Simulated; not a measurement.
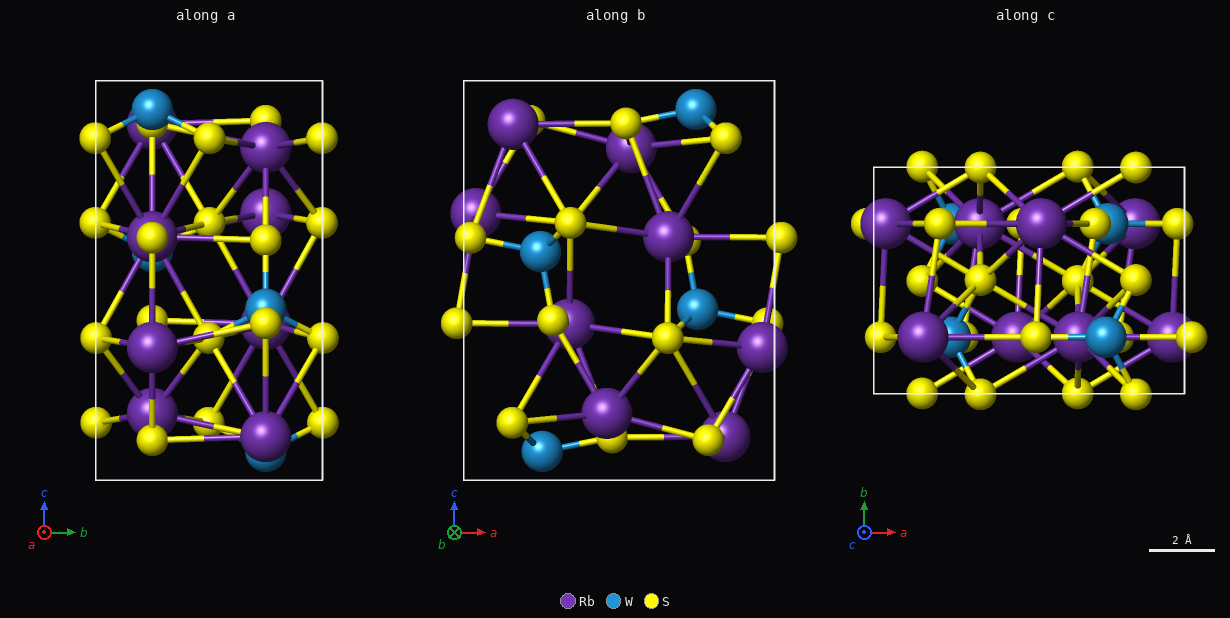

A ball-and-stick rendering, viewed along the a axis, along the b axis and along the c axis. The edges of the conventional unit cell are marked.

Bonding distances used: Rb–S up to 4.23 Å, S–W up to 2.76 Å (cut-off distances).

Question: Formula?

Answer: Rb₂WS₄. The cell holds 8 Rb, 4 W, 16 S, counting shared atoms by their share.

Question: State the lattice type.

Answer: Primitive orthorhombic.

Question: How far does the bonding extend?

Answer: With all bonds counted the structure is a three-dimensional framework. Leaving out the bonds to Rb, what remains is separate WS4 groups.

Its origin is a structure as deposited in the Crystallography Open Database. Earlier steps of the study may have refined or changed the cell and positions. An electronic-structure calculation with the program was run on it.

At this level of theory the cell isn't at rest (force components up to 0.7 eV/Å), so its distances can differ from those at equilibrium, the more so the softer the solid.

The run behind this (28 atoms in its input) took 61 s on one thread (processor not recorded). Command: `dft run input.yaml --threads 1 --pin off --max-ram 3072MiB --backend cpu --events-out ev --progress --plain --runs-dir out`. The program was a development build.
